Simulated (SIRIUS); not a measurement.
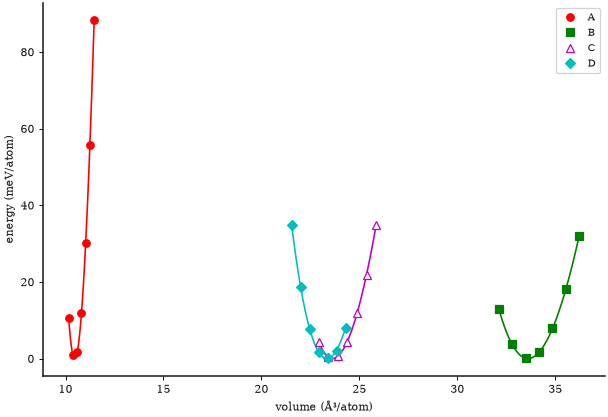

The figure shows the energy against volume, with one curve for each compound, for LaSb, SnAs, SnS and TaN (all in space group Fm-3m (No. 225)). The labels are replaced by letters.

Calculation (SIRIUS 7.12.0): all-electron LAPW DFT, no spin polarisation; energies at scaled volumes of the given cell, shape and fractions fixed, counted from the fit's minimum, third-order Birch-Murnaghan fit. Level: PBEsol.

occupations Fermi–Dirac; smearing width 0.05 eV; potentials all electron FP LAPW.

Which letter stands for which compound?

A: TaN; B: LaSb; C: SnS; D: SnAs.

Time and hardware: 4 timed runs behind this (PBEsol equation of state) took 6 to 13 min of wall time each, on one thread of Arm Neoverse V1 or Intel Xeon Platinum 8259CL (Skylake/Cascade Lake). Shared hosts.
